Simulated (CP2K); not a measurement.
## CsI: 6 runs along one coordinate

System: CsI (2 atoms in the cell).
Method: Kohn-Sham DFT of a periodic cell, PBE, GTH-PBE with UZH-TZVP basis, no spin polarisation (CP2K 2026.2).

The 6 runs differ only in the geometry, by an even scaling of the cell at fixed fractional positions. The structure derives from a Materials Project entry.

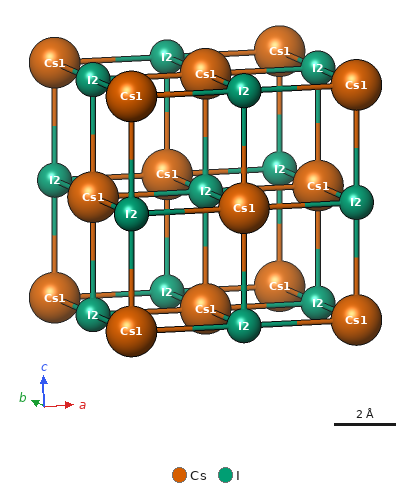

Figure 1. The structure of run 4 (ball-and-stick view of the cell 4 times as large as that of the calculation, set on its symmetry axes, seen slightly off an axis; atoms are numbered from 1 in the order of the input).

**Input of run 4**
```
&GLOBAL
  PROJECT csi_eos
  RUN_TYPE ENERGY_FORCE
  PRINT_LEVEL LOW
&END GLOBAL
&FORCE_EVAL
  METHOD QS
  STRESS_TENSOR ANALYTICAL
  &DFT
    BASIS_SET_FILE_NAME BASIS_MOLOPT_UZH
    POTENTIAL_FILE_NAME POTENTIAL_UZH
    WFN_RESTART_FILE_NAME previous-RESTART.kp
    &MGRID
      CUTOFF 450
      REL_CUTOFF 60
      NGRIDS 5
    &END MGRID
    &QS
      METHOD GPW
      EPS_DEFAULT 1.0E-10
    &END QS
    &KPOINTS
      SCHEME MONKHORST-PACK 6 6 6
      GAMMA_CENTERED T
      SYMMETRY T
      SYMMETRY_BACKEND SPGLIB
    &END KPOINTS
    &SCF
      SCF_GUESS RESTART
      EPS_SCF 1.0E-6
      MAX_SCF 100
      ADDED_MOS 10
      CHOLESKY OFF
      EPS_EIGVAL 1.0E-7
      &DIAGONALIZATION ON
        ALGORITHM STANDARD
      &END DIAGONALIZATION
      &MIXING ON
        METHOD BROYDEN_MIXING
        ALPHA 0.4
        BETA 1.5
        NBUFFER 8
      &END MIXING
      &SMEAR ON
        METHOD FERMI_DIRAC
        ELECTRONIC_TEMPERATURE [K] 580.226
      &END SMEAR
    &END SCF
    &XC
      &XC_FUNCTIONAL
        &GGA_X_PBE
        &END GGA_X_PBE
        &GGA_C_PBE
        &END GGA_C_PBE
      &END XC_FUNCTIONAL
    &END XC
    &PRINT
      &KPOINTS ON
      &END KPOINTS
      &MULLIKEN ON
      &END MULLIKEN
      &MO ON
        ENERGIES T
        OCCUPATION_NUMBERS T
        &EACH
          QS_SCF 0
        &END EACH
        ADD_LAST NUMERIC
      &END MO
    &END PRINT
  &END DFT
  &SUBSYS
    &CELL
      A 5.5591935695 0.0000000000 0.0000000000
      B 2.7795967848 4.8144028558 0.0000000000
      C 2.7795967848 1.6048009520 4.5390625422
      PERIODIC XYZ
    &END CELL
    &COORD
      SCALED
      Cs  0.0000000000 0.0000000000 0.0000000000
      I   0.5000000000 0.5000000000 0.5000000000
    &END COORD
    &KIND Cs
      BASIS_SET TZVP-MOLOPT-PBE-GTH-q9
      POTENTIAL GTH-PBE-q9
    &END KIND
    &KIND I
      BASIS_SET TZVP-MOLOPT-PBE-GTH-q7
      POTENTIAL GTH-PBE-q7
    &END KIND
    &PRINT
      &ATOMIC_COORDINATES ON
      &END ATOMIC_COORDINATES
      &CELL ON
      &END CELL
      &SYMMETRY ON
      &END SYMMETRY
    &END PRINT
  &END SUBSYS
  &PRINT
    &FORCES ON
    &END FORCES
    &STRESS_TENSOR ON
    &END STRESS_TENSOR
  &END PRINT
&END FORCE_EVAL
```

Command:
```bash
OMP_NUM_THREADS=1 cp2k.psmp -i csi_eos.inp -o csi_eos.out
```

Run 5 differs from it as follows:
```diff
-      A 5.5591935695 0.0000000000 0.0000000000
-      B 2.7795967848 4.8144028558 0.0000000000
-      C 2.7795967848 1.6048009520 4.5390625422
+      A 5.5952932405 0.0000000000 0.0000000000
+      B 2.7976466203 4.8456660880 0.0000000000
+      C 2.7976466203 1.6152220294 4.5685378002
```

**Results, with one run withheld**

```tsv
run	volume per atom (Å³)	free energy per atom, from the lowest run given (meV)	pressure (GPa)	gap on the mesh (eV)
1	55.978	16.90	1.04	4.02
2	57.169	10.14	0.78	3.97
3	58.360	5.21	0.55	3.93
4	60.742	0.03	0.16	3.85
5	61.933	?	?	?
6	63.124	0.00	−0.15	3.77
```

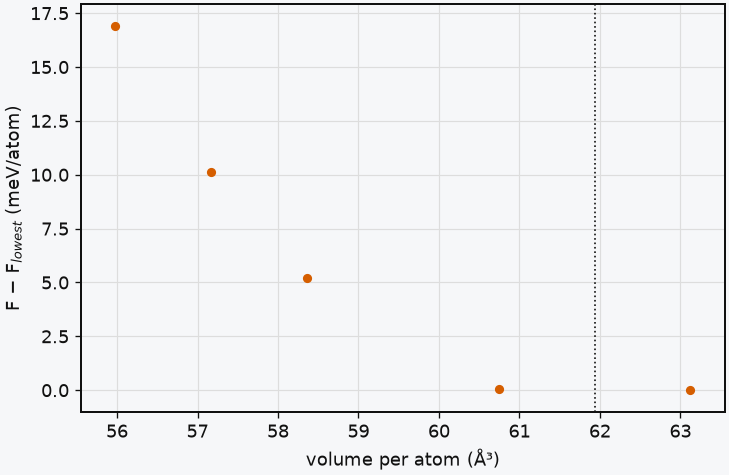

Figure 2. Free energy per atom of the runs given; the dotted line marks run 5.

Estimate the energy of run 5 from the others.

A cubic polynomial in V^(−2/3) (the Birch–Murnaghan form), fitted to the 5 runs given, misses them by under 0.01 meV per atom. With x = V^(−2/3) − 0.06600 Å⁻², it reads F = 3.3027 + 3685.7 x + 8.9563e+05 x² + 7.277e+06 x³ (meV per atom). At run 5 it gives −0.56 meV per atom, and the run itself gives −0.55. The slope of the fit gives a pressure −dF/dV of 0.00 GPa there, and the run prints 0.00 GPa. The fit has its minimum at 61.926 Å³ per atom, where V d²F/dV² gives 7.97 GPa: the bulk modulus at this level, since symmetry fixes the shape and the positions. The gap on the mesh goes, without turning, from 4.02 eV in run 1 to 3.77 eV in run 6; run 5 has 3.81 eV. These are gaps of this functional on this mesh, which can miss the band edges; they aren't the measured gap.

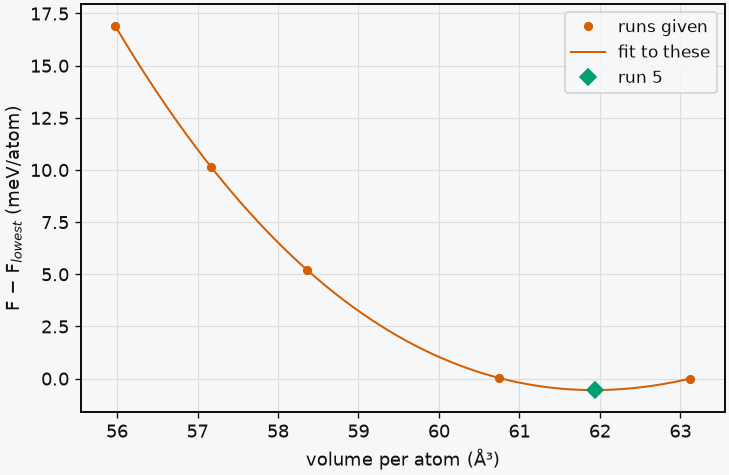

Figure 3. The fit and the withheld run.

**Some lines of the output (run 5)**
```
[...]
 MO| Band gap:            0.205584 a.u.          5.594238 eV
 MO| Band gap:            0.192334 a.u.          5.233673 eV
 MO| Band gap:            0.183044 a.u.          4.980881 eV
 MO| Band gap:            0.189502 a.u.          5.156612 eV
 MO| Band gap:            0.216578 a.u.          5.893383 eV
 MO| Band gap:            0.217946 a.u.          5.930608 eV
 MO| Band gap:            0.182992 a.u.          4.979476 eV
 MO| Band gap:            0.205404 a.u.          5.589316 eV
 MO| Band gap:            0.225904 a.u.          6.147170 eV
 MO| Band gap:            0.220906 a.u.          6.011148 eV
 MO| Band gap:            0.198879 a.u.          5.411786 eV
 MO| Band gap:            0.161448 a.u.          4.393216 eV
 MO| Band gap:            0.161745 a.u.          4.401304 eV
 MO| Band gap:            0.140008 a.u.          3.809810 eV
```

Time and hardware: 6 timed runs behind this (PBE single point; inputs of 2 atoms) took 17 to 20 s of wall time each (median 19 s), on one thread of Arm Neoverse V1. The hosts were shared, so the times are rough.
